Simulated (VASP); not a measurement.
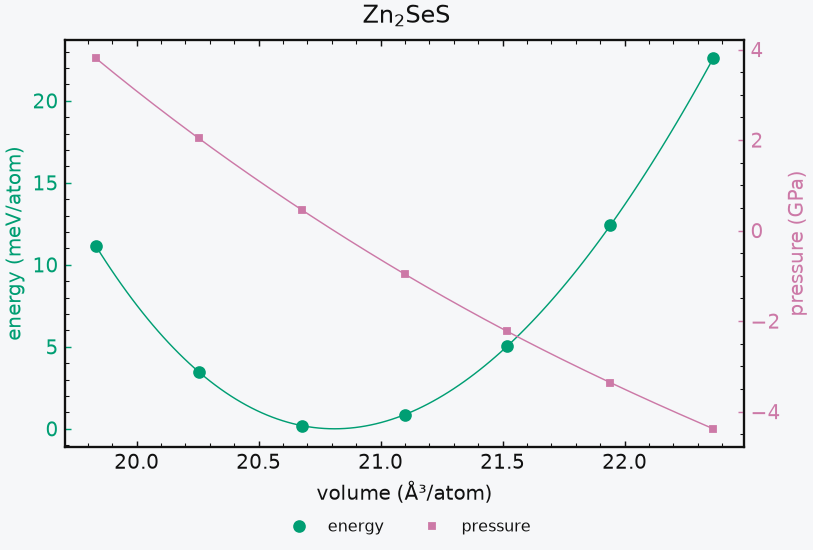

Calculation (VASP 6.6.1): plane-wave DFT, no spin polarisation; energies at scaled volumes of the given cell, shape and fractions fixed, counted from the fit's minimum, third-order Birch-Murnaghan fit. Level: PBEsol.

```json
{"setting": "k mesh", "value": "7×7×5"}
{"setting": "occupations", "value": "Fermi–Dirac"}
{"setting": "smearing width", "value": "0.05 eV"}
{"setting": "potentials", "value": "VASP PAW PBE potentials, recommended"}
{"setting": "wave cutoff", "value": "520 eV"}
```

Cell as given: a = 3.909 Å, b = 3.909 Å, c = 5.522 Å, α = 90.00°, β = 90.00°, γ = 90.00°; 4 atoms.

Energy and pressure against volume for Zn₂SeS, space group P-4m2 (No. 115).

A third-order Birch–Murnaghan fit gives V0 = 20.81 Å³/atom, B0 = 71.2 GPa and B′ = 4.4. The energy is 11.17 meV/atom at volume 19.83 Å³/atom and 22.60 meV/atom at 22.36 Å³/atom; the lowest computed point is at volume 20.68 Å³/atom (0.20 meV/atom), in a single well. The pressure falls from 3.81 GPa at volume 19.83 Å³/atom to −4.38 GPa at 22.36 Å³/atom, and changes sign near 20.81 Å³/atom.

Caveats: the atomic fractions, and in a volume scan the shape, are frozen while scaling, which makes layered, chain and framework solids too stiff.

Timing: 7 timed runs behind this (PBEsol equation of state; inputs of 4 atoms) took 21 s to 3.3 min of wall time each (median 31 s), on one MPI rank of Intel Xeon 6975P-C (Granite Rapids). Launch command: `mpirun -np 1 vasp_std > vasp.out`. The hosts were shared with other jobs, which can slow a run.
